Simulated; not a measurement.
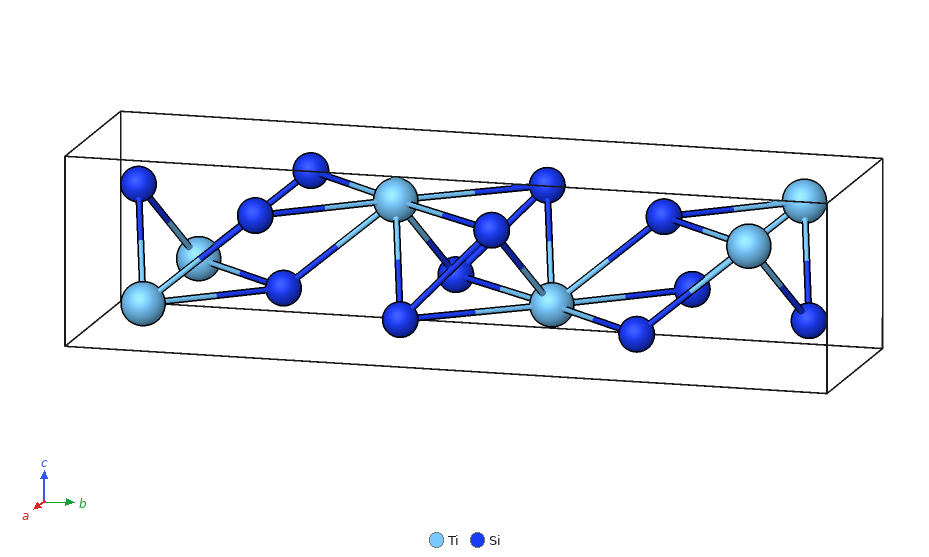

The crystal in a ball-and-stick representation, seen slightly off an axis. The box is the conventional unit cell; atoms on or close to its faces, edges and corners are drawn wherever they repeat.

TiSi₂, space group Cmcm (No. 63), a = 3.80 Å, b = 14.42 Å, c = 3.56 Å, α = 90.00°, β = 90.00°, γ = 90.00°.

Computational set-up: DFT PBEsol, scalar-relativistic, plane waves, PAW, a plane-wave cutoff of 420 eV, k-points about 0.13 Å⁻¹ apart, Gaussian smearing of 0.15 eV, no spin polarisation.

Metal or not?

No gap: in this calculation bands cross the Fermi level.

What pressure does the calculation give for this cell?

The computed pressure is -15.2 GPa (stretched: it would shrink). The stress isn't hydrostatic: its largest component is 19.1 GPa in size.

The cell started as a structure listed in the Materials Project. The cell was then strained or its atoms displaced on purpose. It was run through an electronic-structure code as a DFT input.

At this level of theory the run's own cell isn't at rest (stretched, at -15 GPa), so its distances can differ from those at equilibrium, the more so the softer the solid.

The PBEsol single point behind this (6 atoms in its input) took 17 s on 2 threads of Intel Xeon 6975P-C (Granite Rapids), with a peak memory of 1.1 GiB. Launch command: `dft run input.yaml --threads 2 --pin off --max-ram 5120MiB --backend cpu --events-out ev --progress --plain --runs-dir out`. The host was shared, and the program was a development build.
